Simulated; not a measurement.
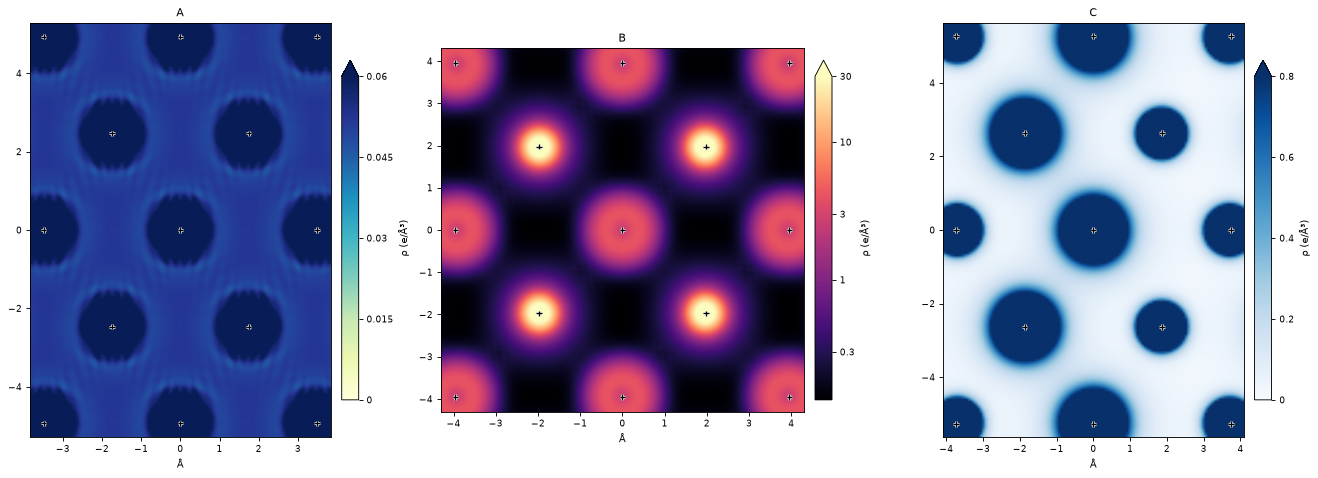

The valence electron density of 3 systems, each on a plane through atoms (crosses mark nuclei in the plane).

The calculation used an electronic-structure code, DFT r2SCAN, scalar-relativistic, plane waves, PAW.

System 1: NaTl, the (110) plane of the conventional cell. Space group Fd-3m; started from the NaTl prototype.

```xyz
16
Lattice="7.4706 0.0000 0.0000 0.0000 7.4706 0.0000 0.0000 0.0000 7.4706" Properties=species:S:1:pos:R:3 pbc="T T T"
Na    0.0000    0.0000    0.0000
Na    3.7353    3.7353    0.0000
Na    3.7353    0.0000    3.7353
Na    0.0000    3.7353    3.7353
Na    1.8677    1.8677    1.8677
Na    5.6030    5.6030    1.8677
Na    5.6030    1.8677    5.6030
Na    1.8677    5.6030    5.6030
Tl    3.7353    0.0000    0.0000
Tl    0.0000    3.7353    0.0000
Tl    0.0000    0.0000    3.7353
Tl    3.7353    3.7353    3.7353
Tl    5.6030    1.8677    1.8677
Tl    1.8677    5.6030    1.8677
Tl    1.8677    1.8677    5.6030
Tl    5.6030    5.6030    5.6030
```

System 2: Li, the (011) plane of the conventional cell. Space group Im-3m; started from the bcc prototype; computed without spin polarisation.

System 3: ZrGa₃, the (001) plane of the conventional cell. Space group I4/mmm; started from the TiAl3 prototype; computed without spin polarisation.

Match each panel to its system.

Answer. Panel A is system 2, Li: the plane holds Li. Li–Li (3.02 Å): ρ is about 0.05 e/Å³ halfway. Panel B is system 3, ZrGa₃: the plane holds Zr and Ga. Zr–Ga (2.80 Å): the density is about 0.24 e/Å³ at the midpoint. Panel C is system 1, NaTl: the plane holds Na and Tl. Na–Na (3.23 Å): ρ is about 0.03 e/Å³ halfway.

Time and hardware: 3 timed runs behind this (r2SCAN single point) needed 1.3 to 41 s of wall time each, on 4 threads of Arm Neoverse V1 or Intel Xeon Platinum 8488C (Sapphire Rapids). Launch command: `dft run input.yaml --threads 4 --pin off --max-ram 9216MiB --backend cpu --events-out ev --progress --plain --runs-dir out`. The hosts were shared with other jobs. The program was a development build.
